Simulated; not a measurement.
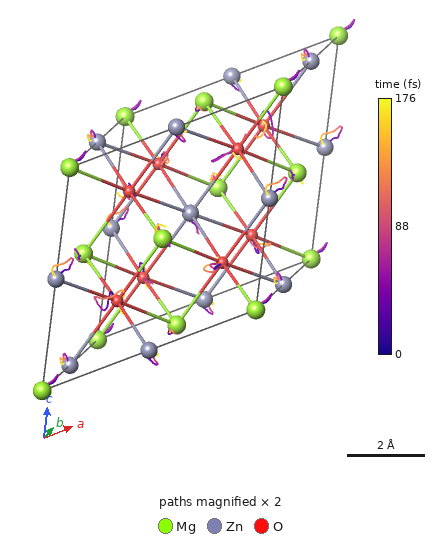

Molecular dynamics of a 16-atom cell of MgZnO2 (set up in R-3m), 176 fs long. Lines trace each atom's path, coloured by time; spheres stand at the starting positions. The excursions are magnified 2 times. Seen slightly off an axis in the reduced simulation cell.

All numbers below come from DFT PBE, scalar-relativistic, plane waves, PAW. Run with plane-wave cutoff 420 eV; k-point mesh 3 × 3 × 3; Fermi-Dirac smearing 0.0689 eV; volume 1.02 times that of the reference cell; Langevin thermostat (NVT); set temperature 800 K; time step 4 fs; friction 0.02 per fs.

### How do the atoms move?

Root-mean-square distances from the starting positions over the second half, with the common drift of all atoms taken out: Zn 0.23 Å, O 0.18 Å, Mg 0.15 Å. That is small against the typical shortest distance between atoms in the first frame, about 2.1 Å: the atoms vibrate about their sites and the arrangement holds. The time step of 4 fs is long for the fastest vibrations here (lightest element oxygen).

The PBE dynamics run behind this (16 atoms in its input) took 1.8 min of wall time on 4 threads (processor not recorded). The command was `dft run input.yaml --threads 4 --pin off --max-ram 5120MiB --backend cpu --events-out ev --progress --plain --runs-dir out`. The program was a development build.
